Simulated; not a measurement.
Ti: geometry relaxation

The run: geometry relaxation of Ti (Im-3m, 1 atom in the cell). Method and program: DFT PBE, scalar-relativistic, plane waves, PAW, no spin polarisation.

The structure derives from an entry of the Crystallography Open Database. It belongs to a series of runs on one base structure; here: relaxed at -1 GPa. Figures and captions count atoms from 1; the log counts them from 0 in places.

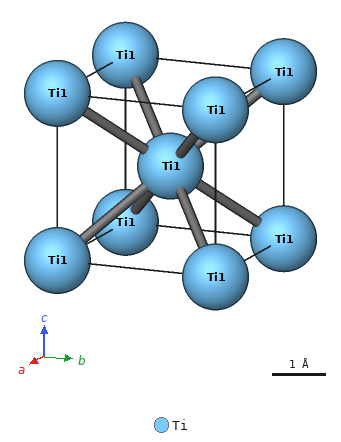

The structure as given in the input (ball-and-stick view of the cell 2 times as large as that of the calculation, set on its symmetry axes, seen slightly off an axis; atoms are numbered from 1 in the order of the input). Near neighbours in the crystal (not all of them lie inside the picture): Ti has 8 Ti at 2.83 Å.

**Summary**

```json
{"quantity": "outcome", "value": "converged"}
{"quantity": "space group (tolerance 0.01 Å)", "value": "Im-3m (229)"}
{"quantity": "electrons treated", "value": "12"}
{"quantity": "free energy", "value": "−2499.5610 eV"}
{"quantity": "Fermi energy", "value": "13.079 eV"}
{"quantity": "gap on the k-point mesh", "value": "none (metallic)"}
{"quantity": "pressure", "value": "−1.03 GPa"}
{"quantity": "final volume", "value": "17.42 Å³"}
{"quantity": "largest force (length of the vector) at the end", "value": "under 0.001 eV/Å"}
{"quantity": "final cell", "value": "a = 2.829 Å, b = 2.829 Å, c = 2.829 Å, α = 109.47°, β = 109.47°, γ = 109.47°"}
{"quantity": "hardware", "value": "1 thread of Intel Xeon @ 2.70GHz, 189 GiB of memory available, shared host"}
{"quantity": "wall time", "value": "5.1 s"}
{"quantity": "peak memory", "value": "0.36 GiB"}
```

**Input file**
```yaml
crystal:
  lattice:
    - [-1.6331130846, 1.6331130846, 1.6331130846]
    - [1.6331130846, -1.6331130846, 1.6331130846]
    - [1.6331130846, 1.6331130846, -1.6331130846]
  atoms:
    - { symbol: Ti, position: [0.0, 0.0, 0.0] }
basis:
  ecutwfc: 420
kpoints:
  mp_grid: { grid: [18, 18, 18] }
hamiltonian:
  xc: pbe
scf:
  occupations: { method: gaussian, width: 0.1 }
output:
  forces: true
  stress: true
  eigenvalues: true
  write_density: true
  write_potential: true
  elf: true
  volumetric_format: npy
relax:
  adjacent_minimum: "off"
  f_tol: 0.008
  max_steps: 50
  cell: { stress_tol: 0.08, p_target: -1.0 }
```

Command:
```bash
dft run input.yaml --threads 1 --pin off --max-ram 2560MiB --backend cpu --events-out ev --progress --plain --runs-dir out
```

**The program's output**
```
Engine: dft, x86_64-unknown-linux-gnu
Pseudopotentials: kind: paw
Pseudopotential: Ti, paw, valence charge 12, recommended cutoff 420 eV (normal), Ti.paw
Functional definition: PBE
  parameter kappa = 0.804
  parameter beta = 0.06672455060314922
  exchange = pbe_x(kappa = kappa, mu = beta*pi^2/3)
  correlation = pbe_c(beta = beta)
Crystal: 1 atoms, lattice volume = 17.422 Å³
Basis set: ecut = 420 eV, 321 PW (Γ), exchange–correlation on 40×40×40 points (8 copies of the dense FFT grid, shifted against one another)
Bands: 10, of which v1, the nominal top of the filled ones, is band 6 counted from 1 (5 counted from 0)
Symmetry: 48 space group operations
Space group: Im-3m (ITA 229), of the structure as read, at distance tolerance 2.6e-5 Å
k-points: 195 of 5832
Non-local potential: Ti, projectors of the file, l = 0: 3, l = 1: 2, l = 2: 3, l = 3: 1
PAW form: soft (Blöchl's): semilocal exchange-correlation on the pseudo side does not see the compensation charge
PAW one-centre angular grid: Ti, 590 points (default); XC on 64 Gauss nodes
Initial density: superposition of atomic densities (neutral atoms: chi_scale 0, normalization atom), corrected by the library's trained network
Initial wavefunctions: pseudopotential atomic-orbital guess
Functional: x = pbe(κ = 0.804, μ = 0.2195149727645171), c = pbe(β = 0.06672455060314922)
SCF iter   1: F=—  HF=-2499.561217 eV  |F-HF|=—  |Δ(HF+E_count)|=         —  Δρ=2.10e-3  dr2=6.50e-4  ethr=1.77e-3  ⟨swp⟩=4.4  Hψ=10334  notcnv=0
preconditioner: auto → none  [metal: Δε(μ)=0.011 eV  Ē_g=4.104 eV  σ=0.100 eV  W_gap=0.06  n_scr=0 (ndim 8)  ℏωp=17.8 eV  f_vac=0.000  D(μ)=2.25/eV (n_scr^D=42)]
SCF iter   2: F=—  HF=-2499.561006 eV  |F-HF|=—  |Δ(HF+E_count)|=   2.11e-4  Δρ=1.11e-3  dr2=9.51e-5  ethr=5.42e-6  ⟨swp⟩=2.0  Hψ=4456  notcnv=0
SCF iter   3: F=—  HF=-2499.561001 eV  |F-HF|=—  |Δ(HF+E_count)|=   4.59e-6  Δρ=4.82e-4  dr2=1.09e-5  ethr=7.93e-7  ⟨swp⟩=2.3  Hψ=2939  notcnv=0
SCF iter   4: F=—  HF=-2499.561018 eV  |F-HF|=—  |Δ(HF+E_count)|=   1.66e-5  Δρ=9.19e-5  dr2=5.09e-7  ethr=9.08e-8  ⟨swp⟩=2.4  Hψ=2585  notcnv=0
iter 5 did not close the SCF: its close was put off for the readings that it lacked (scf_convergence_deferred on its scf_iter line)
SCF iter   5: F=-2499.561018 eV  HF=-2499.561018 eV  |F-HF|=1.75e-9  |Δ(HF+E_count)|=   6.62e-7  Δρ=6.62e-6  dr2=3.24e-9  ethr=4.24e-9  ⟨swp⟩=2.0  Hψ=2326  notcnv=0
SCF iter   6: F=-2499.561018 eV  HF=-2499.561018 eV  |F-HF|=9.14e-11  |Δ(HF+E_count)|=   3.04e-9  Δρ=9.99e-7  dr2=1.76e-10  ethr=2.70e-11  ⟨swp⟩=3.9  Hψ=8744  notcnv=0
SCF 1 converged in 6 iterations: F = -2499.561018 eV  dr2 = 1.76e-10
  greatest PAW one-centre occupation: 0.999 electrons in one spin orbital (limit 2), on the Ti atom at site 0 (counted from 0), in its partial waves of l = 0
relax step   1: F+E_penalty+E_count = -2499.56101826 eV  Δ(F+E_penalty+E_count) = +0.000e0 eV  max|allowed force component| = 0.000e0 eV/Å  Δτ_max = 0.0000 Å  P = -1.031 GPa  Ω = 17.422 Å³  (6 SCF iters, dr2 threshold 1.00e-7 eV, accepted)
Initial density: handed on by an earlier stage of this run
Initial wavefunctions: pseudopotential atomic-orbital guess (no wavefunctions were taken with the density)
iter 1 solved again at ethr=4.33e-8 eV; its pass at ethr=3.10e-3 eV (dr2=5.19e-6 eV) is discarded
SCF iter   1: F=—  HF=-2499.561017 eV  |F-HF|=—  |Δ(HF+E_count)|=         —  Δρ=5.49e-7  dr2=3.77e-11  ethr=4.33e-8  ⟨swp⟩=2.0  Hψ=14603  notcnv=0
eigensolver tolerance schedule: the retry pair's looser diagonalisation over-reported the residual by 137776.77 of it (diagonalisation noise at an unbounded share of the residual, at the tolerance the schedule requests for it); recorded, not acted on — ethr = c·dr2/N_el stays at c = 1.0e-1
preconditioner: auto → none  [metal: Δε(μ)=0.006 eV  Ē_g=4.114 eV  σ=0.100 eV  W_gap=0.03  n_scr=0 (ndim 8)  ℏωp=17.8 eV  f_vac=0.000  D(μ)=2.23/eV (n_scr^D=42)]
SCF iter   2: F=—  HF=-2499.561018 eV  |F-HF|=—  |Δ(HF+E_count)|=   1.72e-6  Δρ=5.32e-7  dr2=4.59e-11  ethr=1.00e-12  ⟨swp⟩=2.4  Hψ=3291  notcnv=0
SCF iter   3: F=—  HF=-2499.561018 eV  |F-HF|=—  |Δ(HF+E_count)|=  1.86e-11  Δρ=9.01e-7  dr2=1.47e-10  ethr=1.00e-12  ⟨swp⟩=1.7  Hψ=2185  notcnv=0  recentre
SCF iter   4: F=—  HF=-2499.561018 eV  |F-HF|=—  |Δ(HF+E_count)|=  9.09e-13  Δρ=6.00e-7  dr2=6.78e-11  ethr=1.00e-12  ⟨swp⟩=2.1  Hψ=3018  notcnv=0
SCF iter   5: F=—  HF=-2499.561018 eV  |F-HF|=—  |Δ(HF+E_count)|=  1.09e-11  Δρ=4.13e-7  dr2=3.29e-11  ethr=1.00e-12  ⟨swp⟩=1.0  Hψ=1950  notcnv=0
SCF iter   6: F=-2499.561018 eV  HF=-2499.561018 eV  |F-HF|=7.28e-12  |Δ(HF+E_count)|=  5.46e-12  Δρ=2.28e-7  dr2=9.90e-12  ethr=1.00e-12  ⟨swp⟩=3.5  Hψ=7197  notcnv=0
SCF 2 converged in 6 iterations: F = -2499.561018 eV  dr2 = 9.90e-12
relax step   2: F+E_penalty+E_count = -2499.56101826 eV  Δ(F+E_penalty+E_count) = -6.730e-11 eV  max|allowed force component| = 0.000e0 eV/Å  Δτ_max = 0.0000 Å  P = -1.031 GPa  Ω = 17.422 Å³  stress off target by 3.10e-2 GPa  SCF on the basis re-selected at this cell (its energy is not comparable with the rows above)  (6 SCF iters)
```

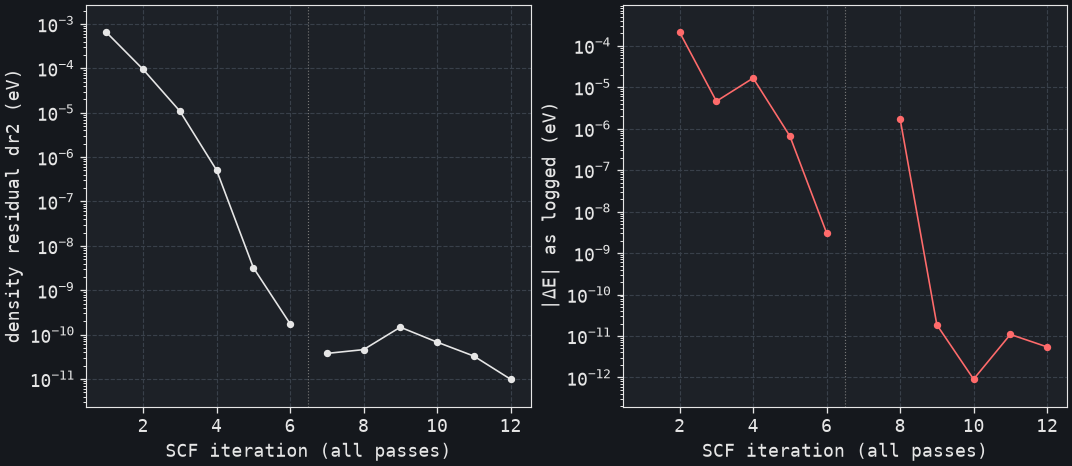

Convergence of the self-consistent field: density residual dr2 and size of the energy change against the SCF iteration. The dotted lines part the SCF passes of the relaxation: geometry steps, rejected trials and re-solves on a re-selected basis. The passes take 6 and 6 iterations.

```
basis re-selected at this cell: Δ(F+E_penalty+E_count) = -6.730e-11 eV, ΔP = -0.000 GPa vs the last step (what re-selecting the basis moved, of the pressure what is left beyond the Pulay correction that the steps carried, after the strain that the cell walked since its last selection, with what the two solves' SCF thresholds leave and, on support functions, any second-order correction that the steps lacked; it is no measure of the basis error at this ecutwfc). This SCF's stress stands 3.10e-2 GPa from its target on what of the cell is left free (relax.cell.stress_tol is 8.00e-2 GPa) and its largest allowed force component is 0.00e0 eV/Å (relax.f_tol is 8.00e-3 eV/Å): within both
SCF converged after 6 iterations
Free energy (F): -2499.561018 eV
Harris-Foulkes:  -2499.561018 eV  (|F-HF|=7.28e-12)
Internal energy: -2499.549844 eV  (E = F + TS)
E sigma→0 (E₀):  -2499.555431 eV
Entropy (-TS):   -0.011174 eV (-11.174 meV/atom)
Fermi energy:    13.078697 eV
--- Per-component energies (eV) ---
  E_band       = -157.343271
  E_kinetic    = 272.549221
  E_local      = -815.056407  (includes V_loc(G=0)·N_el)
  E_nonlocal   = 8.388931
  E_hartree    = 334.883159
  E_xc         = -97.385175
  E_vxc        = -121.830219  (∫ρ·V_xc dr)
  E_paw        = -1047.754229  (= ΣΔE_a)
  E_vpaw       = -171.161128  (= ΣTr[D̂ρ^β])
  E_aug_tail   = 0.000124  (compensation charges beyond the density's cutoff)
  E_ewald      = -1155.175469
  E_smearing   = -0.011174  (= −TS)
  E_closure    = 0.000000  (closes the sum)
  Σ components = -2499.561018   (vs F -2499.561018, Δ=0.00e0)
--- Forces (eV/Å), atoms counted from 1 ---
  atom   1  Ti    -0.00000000    -0.00000000    -0.00000000
  max |Σ_I F_I| component: 1.68e-31 eV/Å
--- Stress (GPa, compression-positive) ---
       -1.030983      -0.000000       0.000000
       -0.000000      -1.030983      -0.000000
       -0.000000      -0.000000      -1.030983
  P = ⅓ Tr σ = -1.0310 GPa (-10.310 kbar)
--- Band table (eV; the first three rows and the last of 195) ---
  k-point 0: bands = ["-43.4178", "-19.2923", "-19.2923", "-19.2923", "7.1555", "14.0664", "14.0664", "14.0664", "15.8212", "15.8212"]
  k-point 1: bands = ["-43.4139", "-19.3134", "-19.2988", "-19.2924", "7.2609", "14.0179", "14.0535", "14.1431", "15.7638", "15.8241"]
  k-point 2: bands = ["-43.4026", "-19.3736", "-19.3174", "-19.2928", "7.5699", "13.8814", "13.9970", "14.3689", "15.6322", "15.8346"]
  k-point 194: bands = ["-43.1953", "-19.7518", "-19.7518", "-19.7518", "10.9810", "10.9810", "16.9903", "16.9903", "16.9903", "21.4198"]
--- Relaxed structure (1 steps of the walk, 1 accepted, 1 SCFs on fresh bases) ---
  F+E_penalty+E_count = -2499.56101826 eV   max|allowed force component| = 0.000e0 eV/Å   (the final SCF, on the basis selected at the relaxed cell)
  cell:  # Å, volume = 17.4224 Å³
    - [-1.6331130846, 1.6331130846, 1.6331130846]
    - [1.6331130846, -1.6331130846, 1.6331130846]
    - [1.6331130846, 1.6331130846, -1.6331130846]
  atoms:
    - { symbol: Ti, position: [0.0, 0.0, 0.0] }
```

**Trajectory as extended XYZ (Å, eV, eV/Å), 2 frames, from step=1 to step=2**
```
1
Lattice="-1.6331 1.6331 1.6331 1.6331 -1.6331 1.6331 1.6331 1.6331 -1.6331" Properties=species:S:1:pos:R:3:forces:R:3 step=1 energy=-2499.56102 pressure_GPa=-1.03
Ti    0.0000    0.0000    0.0000    0.0000   0.0000   0.0000
1
Lattice="-1.6331 1.6331 1.6331 1.6331 -1.6331 1.6331 1.6331 1.6331 -1.6331" Properties=species:S:1:pos:R:3:forces:R:3 step=2 energy=-2499.56102 pressure_GPa=-1.03
Ti    0.0000    0.0000    0.0000    0.0000   0.0000   0.0000
```

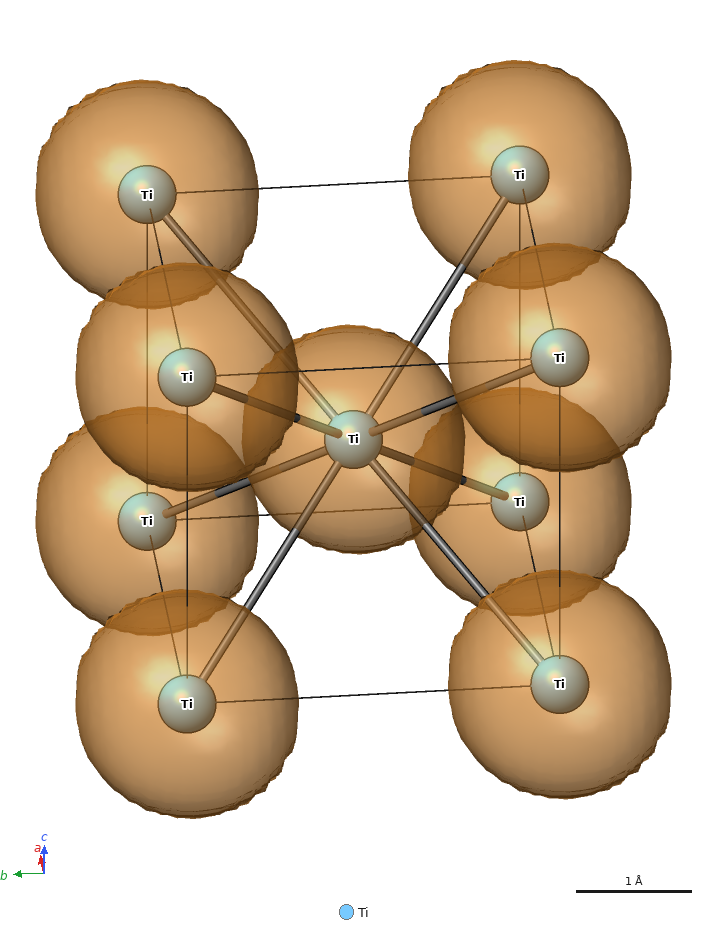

Isosurface of the valence electron density at 0.4 e/Å³ (orange), seen at an oblique angle. Sticks mark near contacts. The outline is the cell set on symmetry axes. At this value the density breaks into separate islands; it holds about 75 % of the electrons treated as valence (semicore included). It is pinched off along the Ti–Ti (2.83 Å) contacts. On the grid the lowest density along these lines, outside the cores, is 0.19 e/Å³ (Ti–Ti, 2.83 Å). The fields are those of the smooth PAW valence density.

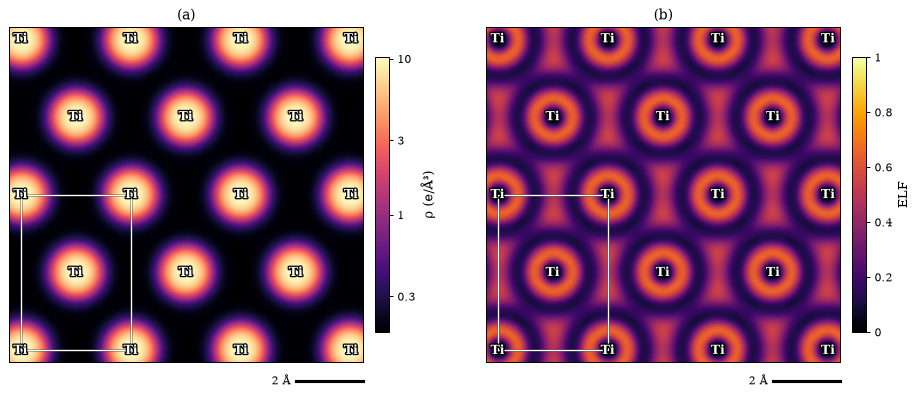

(a) valence charge density (pseudo); (b) ELF on the (011) plane of the conventional cell. The section cuts through Ti sites. Ti–Ti (2.83 Å): ρ at the midpoint is about 0.19 e/Å³; the ELF is about 0.15 at the midpoint (no localised pair between them). Away from the nuclei the density in this plane falls to 0.18 e/Å³ at its lowest. The strong features right at Ti lie inside the PAW spheres (semicore, d or f shells) and say nothing about bonding.

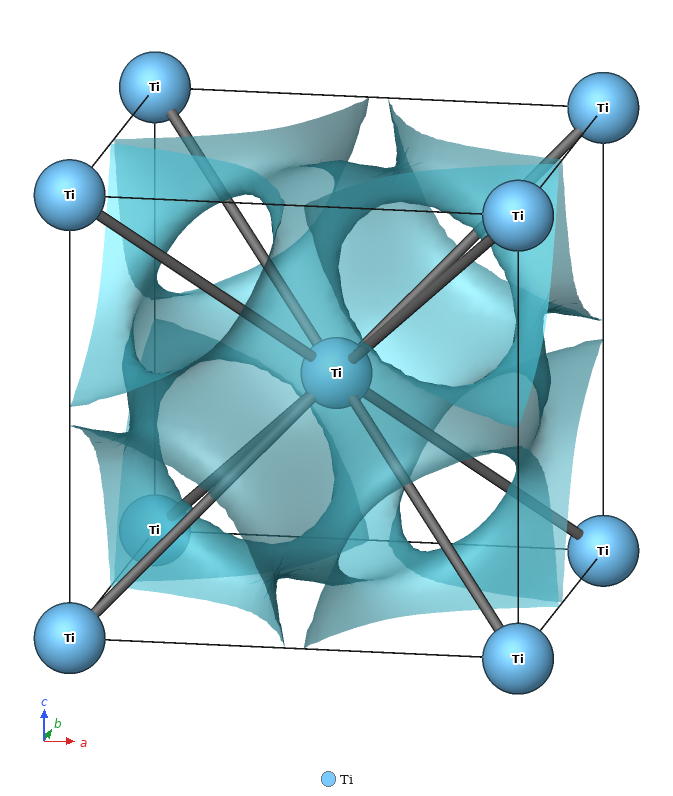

Isosurface of the ELF at 0.45 (cyan), seen slightly off an axis. Only the valence region is drawn (cores and ρ < 0.01 e/Å³ removed). Sticks mark near contacts. The outline is the cell set on symmetry axes. The ELF exceeds this value in one network that runs through the whole crystal, counted in one cell of 2 atoms.  Values along some short contacts: Ti–Ti (2.83 Å): the ELF is about 0.20 at the midpoint (no localised pair between them).
